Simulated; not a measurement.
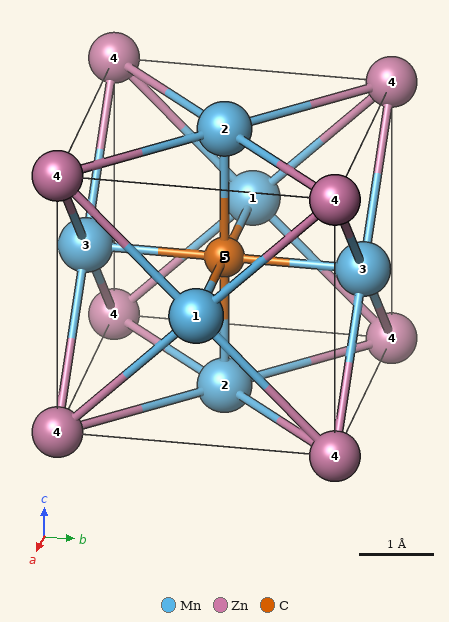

Fig. 1: The structure as given in the input (ball-and-stick view of the cell of the calculation, seen at an oblique angle; atoms are numbered from 1 in the order of the input).

Run report: Mn$_{3}$ZnC, geometry relaxation (part 1 of 2)

- system: Mn$_{3}$ZnC (5 atoms in the cell)
- method: DFT PBE, scalar-relativistic, plane waves, PAW, spin-polarised

The structure derives from a Materials Project entry. Figures and captions count atoms from 1; the log counts them from 0 in places.

### Input file
```yaml
crystal:
  lattice:
    - [3.8661404652, 0.0, 0.0]
    - [0.0, 3.8661404652, 0.0]
    - [0.0, 0.0, 3.8661404652]
  atoms:
    - { symbol: Mn, position: [0.0, 0.5, 0.5], spin: 1.68 }
    - { symbol: Mn, position: [0.5, 0.5, 0.0], spin: 1.68 }
    - { symbol: Mn, position: [0.5, 0.0, 0.5], spin: -2.35 }
    - { symbol: Zn, position: [0.0, 0.0, 0.0] }
    - { symbol: C, position: [0.5, 0.5, 0.5] }
basis:
  ecutwfc: 420
  ecutrho_ratio: 4
kpoints:
  mp_grid: { grid: [10, 10, 10] }
hamiltonian:
  xc: pbe
scf:
  occupations: { method: gaussian, width: 0.05 }
  lower_state_search: "off"
output:
  forces: true
  stress: true
  eigenvalues: true
  populations: true
magnetization:
  spin_polarized: true
relax:
  f_tol: 0.01
  max_steps: 30
  cell: { stress_tol: 0.05 }
checkpoint:
  read: start.run
  write: ck
  compress: false
  write_wavefunctions: false
  write_every: 100000
```

Hardware: 2 threads of Arm Neoverse V2, 112 GiB of memory available, shared host.

Launched with:
```bash
dft run input.yaml --threads 2 --pin off --max-ram 5120MiB --backend cpu --events-out ev --progress --plain --runs-dir out
```

### What the program printed
```
Warning: checkpoint.read: spin seed differs: saved 48e4a77e75f1…, current edd5d3625f10…; the loaded state replaces the seed-built initial guess (but the starting_ns of a DFT+U solve that opens without the state's occupation matrices), so the run may converge into the producing seed's basin, or, where the symmetry group that follows from this deck's starting moments and starting_ns does not hold the saved magnetisation, lose that magnetisation at its first build. Where atoms have moved since the state was saved, this difference can also decide whether moments are moved with them. A self-consistent run of this deck without the state starts from its starting moments and, under a DFT+U term, its starting_ns
Engine: dft, aarch64-unknown-linux-gnu
Pseudopotentials: kind: paw
Pseudopotential: Mn, paw, valence charge 15, recommended cutoff 420 eV (normal), Mn.paw
Pseudopotential: Zn, paw, valence charge 12, recommended cutoff 420 eV (normal), Zn.paw
Pseudopotential: C, paw, valence charge 4, recommended cutoff 420 eV (normal), C.paw
Functional definition: PBE
  parameter kappa = 0.804
  parameter beta = 0.06672455060314922
  exchange = pbe_x(kappa = kappa, mu = beta*pi^2/3)
  correlation = pbe_c(beta = beta)
Crystal: 5 atoms, lattice volume = 57.787 Å³
Basis set: ecut = 420 eV, 1141 PW (Γ), exchange–correlation on 54×54×54 points (8 copies of the dense FFT grid, shifted against one another)
Bands: 41, of which v1, the nominal top of the filled ones, is band 31 counted from 1 (30 counted from 0)
Symmetry: 16 space group operations
Space group: P4/mmm (ITA 123), of the structure as read, at distance tolerance 3.9e-5 Å
Magnetic group: BNS 123.339 (UNI 999), of the structure as read, at distance tolerance 3.9e-5 Å
k-points: 126 of 1000
Non-local potential: Mn, projectors of the file, l = 0: 3, l = 1: 2, l = 2: 3, l = 3: 1
Non-local potential: Zn, projectors of the file, l = 0: 2, l = 1: 2, l = 2: 3, l = 3: 1
Non-local potential: C, projectors of the file, l = 0: 2, l = 1: 2, l = 2: 1
PAW form: soft (Blöchl's): semilocal exchange-correlation on the pseudo side does not see the compensation charge
PAW one-centre angular grid: Mn, 590 points (default); XC on 64 Gauss nodes
PAW one-centre angular grid: Zn, 590 points (default); XC on 64 Gauss nodes
PAW one-centre angular grid: C, 110 points (default); XC on 64 Gauss nodes
Initial density: read from a saved state, or passed on in memory by an earlier SCF of this step, an earlier step, the calling program or the single point that the run made first
Stability of the state it starts from, as read at its close in the collinear treatment: not read negative (Ritz values of 1 − χ₀K, real part plus size of imaginary part, from 0.20 to 0.23, by its mixing steps under the symmetry group of the SCF that read it); its run was given moments
Starting moments: Σ|m| = 5.71 μB on 3 of 5 sites; this step starts from the density that it was given
Initial wavefunctions: pseudopotential atomic-orbital guess
Functional: x = pbe(κ = 0.804, μ = 0.2195149727645171), c = pbe(β = 0.06672455060314922)
iter 1 solved again at ethr=1.28e-7 eV; its pass at ethr=3.10e-3 eV (dr2=7.83e-5 eV) is discarded
SCF iter   1: F=—  HF=-15266.422679 eV  |F-HF|=—  |Δ(HF+E_count)|=         —  Δρ=8.27e-6 (↑7.62e-6 ↓8.27e-6)  dr2=7.04e-8  dr2_m=4.75e-9  M=0.989 μB ∫|m|=6.393 μB  β_m=0.30  ethr=1.28e-7  ⟨swp⟩=3.0  Hψ=64347  notcnv=0
preconditioner: auto → Kerker (q_TF=auto, 2.753 Å⁻¹)  [metal: Δε(μ)=0.000 eV  Ē_g=7.579 eV  σ=0.050 eV  W_gap=0.00  n_scr=18 (ndim 8)  ℏωp=29.7 eV  f_vac=0.000  D(μ)=4.97/eV (n_scr^D=56)]
spin=Collinear: Kerker preconditioning applied to the charge; magnetization (m = ρ↑ − ρ↓) channel mixes plain (no charge-response kernel on spin).
SCF iter   2: F=-15266.422679 eV  HF=-15266.422679 eV  |F-HF|=1.56e-8  |Δ(HF+E_count)|=   3.91e-8  Δρ=3.88e-6 (↑3.88e-6 ↓2.23e-6)  dr2=1.75e-8  dr2_m=1.27e-9  M=0.989 μB ∫|m|=6.393 μB  ethr=1.15e-10  ⟨swp⟩=6.8  Hψ=42338  notcnv=0
SCF 1 converged in 2 iterations: F = -15266.422679 eV  dr2 = 1.75e-8
  greatest PAW one-centre occupation: 1.001 electrons in one spin orbital (limit 2), on the Mn atom at site 2 (counted from 0), in its partial waves of l = 1
relax step   1: F+E_penalty+E_count = -15266.42267929 eV  Δ(F+E_penalty+E_count) = +0.000e0 eV  max|allowed force component| = 1.029e-28 eV/Å  Δτ_max = 0.0000 Å  P = -3.187 GPa  Ω = 57.787 Å³  (2 SCF iters, dr2 threshold 1.00e-7 eV, accepted)
Crystal: 5 atoms, lattice volume = 57.171 Å³
Initial density: handed on by an earlier stage of this run
Initial wavefunctions: those handed on with the density
iter 1 solved again at ethr=9.39e-6 eV; its pass at ethr=3.10e-3 eV (dr2=5.73e-3 eV) is discarded
SCF iter   1: F=—  HF=-15266.439078 eV  |F-HF|=—  |Δ(HF+E_count)|=         —  Δρ=2.33e-3 (↑2.33e-3 ↓1.36e-3)  dr2=5.66e-3  dr2_m=7.87e-4  M=0.959 μB ∫|m|=6.347 μB  β_m=0.30  ethr=9.39e-6  ⟨swp⟩=1.9  Hψ=45168  notcnv=0
preconditioner: auto → Kerker (q_TF=auto, 2.758 Å⁻¹)  [metal: Δε(μ)=0.003 eV  Ē_g=7.635 eV  σ=0.050 eV  W_gap=0.03  n_scr=18 (ndim 8)  ℏωp=29.9 eV  f_vac=0.000  D(μ)=4.81/eV (n_scr^D=56)]
spin=Collinear: Kerker preconditioning applied to the charge; magnetization (m = ρ↑ − ρ↓) channel mixes plain (no charge-response kernel on spin).
SCF iter   2: F=—  HF=-15266.438459 eV  |F-HF|=—  |Δ(HF+E_count)|=   6.19e-4  Δρ=1.61e-3 (↑1.11e-3 ↓1.61e-3)  dr2=2.59e-3  dr2_m=6.21e-4  M=0.947 μB ∫|m|=6.341 μB  β_m=0.41  ethr=9.27e-6  ⟨swp⟩=1.6  Hψ=11284  notcnv=0
SCF iter   3: F=—  HF=-15266.438418 eV  |F-HF|=—  |Δ(HF+E_count)|=   4.07e-5  Δρ=1.75e-3 (↑1.75e-3 ↓9.19e-4)  dr2=3.24e-3  dr2_m=3.30e-4  M=0.954 μB ∫|m|=6.337 μB  β_m=0.44  ethr=4.25e-6  ⟨swp⟩=1.7  Hψ=11222  notcnv=0
SCF iter   4: F=—  HF=-15266.438323 eV  |F-HF|=—  |Δ(HF+E_count)|=   9.49e-5  Δρ=1.14e-3 (↑6.42e-4 ↓1.14e-3)  dr2=9.31e-4  dr2_m=2.78e-4  M=0.935 μB ∫|m|=6.322 μB  β_m=0.39  ethr=4.25e-6  ⟨swp⟩=2.0  Hψ=11997  notcnv=0
SCF iter   5: F=—  HF=-15266.438350 eV  |F-HF|=—  |Δ(HF+E_count)|=   2.67e-5  Δρ=5.64e-4 (↑3.08e-4 ↓5.64e-4)  dr2=8.49e-5  dr2_m=8.99e-5  M=0.929 μB ∫|m|=6.312 μB  β_m=0.61  ethr=1.53e-6  ⟨swp⟩=1.1  Hψ=10355  notcnv=0
SCF iter   6: F=—  HF=-15266.438404 eV  |F-HF|=—  |Δ(HF+E_count)|=   5.39e-5  Δρ=1.68e-4 (↑1.68e-4 ↓1.16e-4)  dr2=1.27e-5  dr2_m=7.22e-6  M=0.919 μB ∫|m|=6.296 μB  β_m=0.80  ethr=1.39e-7  ⟨swp⟩=2.0  Hψ=15060  notcnv=0
SCF iter   7: F=—  HF=-15266.438410 eV  |F-HF|=—  |Δ(HF+E_count)|=   6.57e-6  Δρ=1.10e-4 (↑8.72e-5 ↓1.10e-4)  dr2=1.09e-5  dr2_m=9.23e-7  M=0.915 μB ∫|m|=6.292 μB  β_m=0.64  ethr=2.08e-8  ⟨swp⟩=2.0  Hψ=15294  notcnv=0
SCF iter   8: F=—  HF=-15266.438406 eV  |F-HF|=—  |Δ(HF+E_count)|=   3.97e-6  Δρ=3.81e-5 (↑3.06e-5 ↓3.81e-5)  dr2=1.02e-6  dr2_m=4.24e-7  M=0.914 μB ∫|m|=6.291 μB  β_m=0.82  ethr=1.79e-8  ⟨swp⟩=2.0  Hψ=13448  notcnv=0
SCF iter   9: F=—  HF=-15266.438407 eV  |F-HF|=—  |Δ(HF+E_count)|=   4.46e-7  Δρ=4.42e-5 (↑4.42e-5 ↓3.52e-5)  dr2=2.59e-6  dr2_m=2.93e-7  M=0.913 μB ∫|m|=6.291 μB  β_m=0.82  ethr=8.20e-10  ⟨swp⟩=5.0  Hψ=41818  notcnv=0
SCF iter  10: F=-15266.438407 eV  HF=-15266.438407 eV  |F-HF|=1.68e-9  |Δ(HF+E_count)|=   4.94e-8  Δρ=1.40e-5 (↑9.04e-6 ↓1.40e-5)  dr2=3.06e-8  dr2_m=5.95e-8  M=0.912 μB ∫|m|=6.291 μB  ethr=8.20e-10  ⟨swp⟩=2.9  Hψ=36041  notcnv=0
SCF 2 converged in 10 iterations: F = -15266.438407 eV  dr2 = 3.06e-8
relax step   2: F+E_penalty+E_count = -15266.43840678 eV  Δ(F+E_penalty+E_count) = -1.573e-2 eV  max|allowed force component| = 6.682e-29 eV/Å  Δτ_max = 0.0000 Å  P = -1.410 GPa  Ω = 57.171 Å³  energy of the carried Pulay correction = +6.159e-4 eV  (10 SCF iters, dr2 threshold 5.00e-7 eV, accepted)
Crystal: 5 atoms, lattice volume = 56.687 Å³
Basis set: ecut = 420 eV, 1101 PW (Γ), exchange–correlation on 54×54×54 points (8 copies of the dense FFT grid, shifted against one another)
iter 1 solved again at ethr=8.29e-6 eV; its pass at ethr=3.10e-3 eV (dr2=5.05e-3 eV) is discarded
SCF iter   1: F=—  HF=-15266.443995 eV  |F-HF|=—  |Δ(HF+E_count)|=         —  Δρ=2.07e-3 (↑2.07e-3 ↓1.31e-3)  dr2=5.01e-3  dr2_m=4.59e-4  M=0.886 μB ∫|m|=6.262 μB  β_m=0.30  ethr=8.29e-6  ⟨swp⟩=1.9  Hψ=47856  notcnv=0
preconditioner: auto → Kerker (q_TF=auto, 2.762 Å⁻¹)  [metal: Δε(μ)=0.003 eV  Ē_g=7.679 eV  σ=0.050 eV  W_gap=0.03  n_scr=18 (ndim 8)  ℏωp=30.0 eV  f_vac=0.000  D(μ)=4.57/eV (n_scr^D=56)]
spin=Collinear: Kerker preconditioning applied to the charge; magnetization (m = ρ↑ − ρ↓) channel mixes plain (no charge-response kernel on spin).
SCF iter   2: F=—  HF=-15266.443598 eV  |F-HF|=—  |Δ(HF+E_count)|=   3.96e-4  Δρ=1.59e-3 (↑1.18e-3 ↓1.59e-3)  dr2=3.70e-3  dr2_m=4.04e-4  M=0.872 μB ∫|m|=6.257 μB  β_m=0.32  ethr=8.22e-6  ⟨swp⟩=1.7  Hψ=11320  notcnv=0
SCF iter   3: F=—  HF=-15266.443510 eV  |F-HF|=—  |Δ(HF+E_count)|=   8.82e-5  Δρ=1.51e-3 (↑1.51e-3 ↓1.07e-3)  dr2=2.98e-3  dr2_m=2.23e-4  M=0.881 μB ∫|m|=6.256 μB  β_m=0.19  ethr=6.07e-6  ⟨swp⟩=1.9  Hψ=11561  notcnv=0
SCF iter   4: F=—  HF=-15266.443333 eV  |F-HF|=—  |Δ(HF+E_count)|=   1.77e-4  Δρ=7.17e-4 (↑5.91e-4 ↓7.17e-4)  dr2=2.41e-4  dr2_m=1.85e-4  M=0.870 μB ∫|m|=6.250 μB  β_m=0.12  ethr=4.88e-6  ⟨swp⟩=1.0  Hψ=10332  notcnv=0
SCF iter   5: F=—  HF=-15266.443343 eV  |F-HF|=—  |Δ(HF+E_count)|=   1.08e-5  Δρ=5.42e-4 (↑5.04e-4 ↓5.42e-4)  dr2=8.97e-5  dr2_m=1.25e-4  M=0.866 μB ∫|m|=6.246 μB  β_m=0.26  ethr=3.94e-7  ⟨swp⟩=1.0  Hψ=10343  notcnv=0
SCF iter   6: F=—  HF=-15266.443395 eV  |F-HF|=—  |Δ(HF+E_count)|=   5.12e-5  Δρ=3.10e-4 (↑2.33e-4 ↓3.10e-4)  dr2=2.95e-5  dr2_m=3.36e-5  M=0.854 μB ∫|m|=6.234 μB  β_m=0.47  ethr=1.47e-7  ⟨swp⟩=2.0  Hψ=15214  notcnv=0
SCF iter   7: F=—  HF=-15266.443416 eV  |F-HF|=—  |Δ(HF+E_count)|=   2.11e-5  Δρ=1.38e-4 (↑1.38e-4 ↓9.88e-5)  dr2=2.51e-5  dr2_m=2.48e-6  M=0.846 μB ∫|m|=6.225 μB  β_m=0.72  ethr=4.83e-8  ⟨swp⟩=2.0  Hψ=16075  notcnv=0
SCF iter   8: F=—  HF=-15266.443416 eV  |F-HF|=—  |Δ(HF+E_count)|=   7.13e-7  Δρ=6.82e-5 (↑6.82e-5 ↓4.43e-5)  dr2=5.32e-6  dr2_m=5.94e-7  M=0.842 μB ∫|m|=6.223 μB  β_m=0.66  ethr=4.11e-8  ⟨swp⟩=2.0  Hψ=11710  notcnv=0
SCF iter   9: F=—  HF=-15266.443416 eV  |F-HF|=—  |Δ(HF+E_count)|=   5.74e-7  Δρ=3.72e-5 (↑3.68e-5 ↓3.72e-5)  dr2=1.18e-6  dr2_m=3.51e-7  M=0.841 μB ∫|m|=6.222 μB  β_m=0.83  ethr=8.72e-9  ⟨swp⟩=2.0  Hψ=14294  notcnv=0
SCF iter  10: F=—  HF=-15266.443416 eV  |F-HF|=—  |Δ(HF+E_count)|=   4.28e-7  Δρ=5.76e-5 (↑5.76e-5 ↓4.13e-5)  dr2=5.51e-6  dr2_m=2.01e-7  M=0.840 μB ∫|m|=6.222 μB  β_m=0.91  ethr=8.20e-10  ⟨swp⟩=5.0  Hψ=41755  notcnv=0  recentre
SCF iter  11: F=-15266.443416 eV  HF=-15266.443416 eV  |F-HF|=2.41e-7  |Δ(HF+E_count)|=   2.25e-7  Δρ=1.60e-5 (↑1.60e-5 ↓6.72e-6)  dr2=2.08e-7  dr2_m=1.94e-8  M=0.839 μB ∫|m|=6.222 μB  ethr=8.20e-10  ⟨swp⟩=2.9  Hψ=37488  notcnv=0
SCF 3 converged in 11 iterations: F = -15266.443416 eV  dr2 = 2.08e-7
relax step   3: F+E_penalty+E_count = -15266.44341580 eV  Δ(F+E_penalty+E_count) = -5.009e-3 eV  max|allowed force component| = 1.215e-28 eV/Å  Δτ_max = 0.0000 Å  P = +0.145 GPa  Ω = 56.687 Å³  energy of the carried Pulay correction = +1.104e-3 eV  (11 SCF iters, dr2 threshold 5.00e-7 eV, accepted)
Crystal: 5 atoms, lattice volume = 56.728 Å³
iter 1 solved again at ethr=8.18e-8 eV; its pass at ethr=3.10e-3 eV (dr2=4.99e-5 eV) is discarded
SCF iter   1: F=—  HF=-15266.443446 eV  |F-HF|=—  |Δ(HF+E_count)|=         —  Δρ=1.94e-4 (↑1.94e-4 ↓1.49e-4)  dr2=5.09e-5  dr2_m=3.47e-6  M=0.842 μB ∫|m|=6.224 μB  β_m=0.30  ethr=8.18e-8  ⟨swp⟩=2.0  Hψ=43685  notcnv=0
preconditioner: auto → Kerker (q_TF=auto, 2.762 Å⁻¹)  [metal: Δε(μ)=0.001 eV  Ē_g=7.678 eV  σ=0.050 eV  W_gap=0.01  n_scr=18 (ndim 8)  ℏωp=30.0 eV  f_vac=0.000  D(μ)=4.75/eV (n_scr^D=56)]
spin=Collinear: Kerker preconditioning applied to the charge; magnetization (m = ρ↑ − ρ↓) channel mixes plain (no charge-response kernel on spin).
SCF iter   2: F=—  HF=-15266.443444 eV  |F-HF|=—  |Δ(HF+E_count)|=   2.06e-6  Δρ=1.73e-4 (↑1.44e-4 ↓1.73e-4)  dr2=5.44e-5  dr2_m=3.50e-6  M=0.844 μB ∫|m|=6.224 μB  β_m=0.28  ethr=8.18e-8  ⟨swp⟩=1.1  Hψ=10393  notcnv=0
SCF iter   3: F=—  HF=-15266.443442 eV  |F-HF|=—  |Δ(HF+E_count)|=   2.22e-6  Δρ=1.14e-4 (↑1.14e-4 ↓9.40e-5)  dr2=1.44e-5  dr2_m=2.18e-6  M=0.843 μB ∫|m|=6.224 μB  β_m=0.34  ethr=8.18e-8  ⟨swp⟩=1.0  Hψ=10339  notcnv=0
SCF iter   4: F=—  HF=-15266.443441 eV  |F-HF|=—  |Δ(HF+E_count)|=   8.97e-7  Δρ=6.41e-5 (↑6.41e-5 ↓5.17e-5)  dr2=2.16e-6  dr2_m=1.32e-6  M=0.844 μB ∫|m|=6.225 μB  β_m=0.39  ethr=2.36e-8  ⟨swp⟩=1.4  Hψ=10531  notcnv=0
SCF iter   5: F=—  HF=-15266.443441 eV  |F-HF|=—  |Δ(HF+E_count)|=   1.52e-7  Δρ=3.56e-5 (↑2.75e-5 ↓3.56e-5)  dr2=1.80e-7  dr2_m=4.84e-7  M=0.845 μB ∫|m|=6.226 μB  β_m=0.53  ethr=2.99e-10  ⟨swp⟩=3.3  Hψ=42393  notcnv=0
iter 6 did not close the SCF: its close was put off for a magnetic moment that had not settled (scf_convergence_deferred on its scf_iter line)
SCF iter   6: F=-15266.443442 eV  HF=-15266.443442 eV  |F-HF|=7.39e-8  |Δ(HF+E_count)|=   2.99e-7  Δρ=2.13e-5 (↑2.13e-5 ↓1.07e-5)  dr2=1.16e-7  dr2_m=1.12e-7  M=0.846 μB ∫|m|=6.226 μB  β_m=0.77  ethr=2.96e-10  ⟨swp⟩=4.8  Hψ=39033  notcnv=0
SCF iter   7: F=—  HF=-15266.443442 eV  |F-HF|=—  |Δ(HF+E_count)|=   1.21e-7  Δρ=1.41e-5 (↑1.11e-5 ↓1.41e-5)  dr2=1.54e-7  dr2_m=2.58e-8  M=0.846 μB ∫|m|=6.227 μB  β_m=0.62  ethr=1.90e-10  ⟨swp⟩=2.8  Hψ=35277  notcnv=0
SCF iter   8: F=-15266.443442 eV  HF=-15266.443442 eV  |F-HF|=5.96e-8  |Δ(HF+E_count)|=   5.81e-8  Δρ=6.50e-6 (↑6.50e-6 ↓5.85e-6)  dr2=6.79e-8  dr2_m=5.27e-9  M=0.846 μB ∫|m|=6.227 μB  ethr=1.90e-10  ⟨swp⟩=4.0  Hψ=29944  notcnv=0
SCF 4 converged in 8 iterations: F = -15266.443442 eV  dr2 = 6.79e-8
relax step   4: F+E_penalty+E_count = -15266.44344177 eV  Δ(F+E_penalty+E_count) = -2.597e-5 eV  max|allowed force component| = 5.629e-29 eV/Å  Δτ_max = 0.0000 Å  P = +0.006 GPa  Ω = 56.728 Å³  energy of the carried Pulay correction = +1.063e-3 eV  (8 SCF iters, dr2 threshold 1.83e-7 eV, accepted)
Initial wavefunctions: pseudopotential atomic-orbital guess (no wavefunctions were taken with the density)
iter 1 solved again at ethr=1.22e-7 eV; its pass at ethr=3.10e-3 eV (dr2=7.42e-5 eV) is discarded
```

Run time: the PBE cell relaxation behind this (5 atoms in its input) took 1.7 min of wall time on 2 threads of Arm Neoverse V2. The machine was shared, and the program was a development build.
